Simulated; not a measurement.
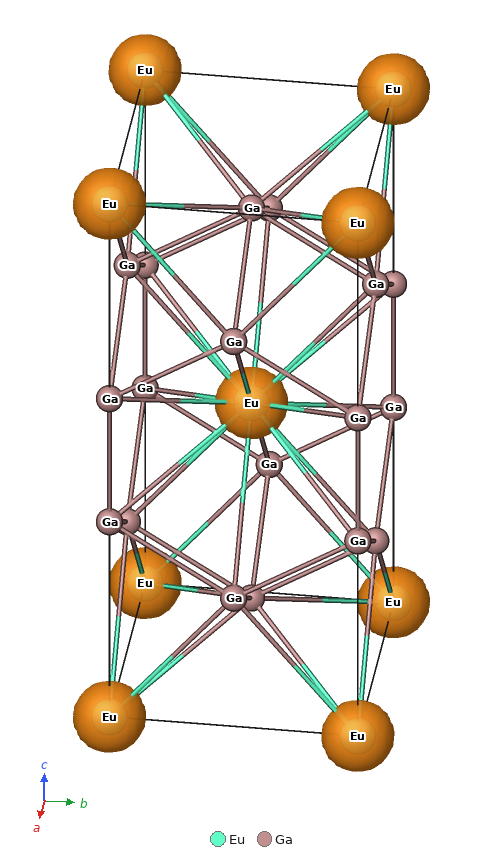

EuGa$_{4}$. Isosurfaces of the spin density at +1.5 (orange) and −1.5 e/Å³ (purple), seen at an oblique angle. Sticks mark near contacts.

Space group I4/mmm; not relaxed (largest force 0.4 eV/Å); computed pressure about −2 GPa in this cell; no Hubbard U on the f states and no spin–orbit coupling; spin-polarised.

Computed with Kohn-Sham DFT of a periodic cell, r2SCAN, built-in PAW.

Question: Describe the spin distribution.

Answer: The spin density sits on Eu: +6.9 μB (×2) in one cell of 10 atoms: parallel moments, as they must be, since the calculation's own cell holds one magnetic site. The cell of the calculation (5 atoms) carries 6.9 μB of net spin moment. Only one sign reaches the isovalue.

Timing: the r2SCAN band structure behind this (5 atoms in its input) needed 2.1 min of wall time on 2 threads of Arm Neoverse V2, with a peak memory of 1.4 GiB. The host was shared, so the time is rough. The program was a development build.
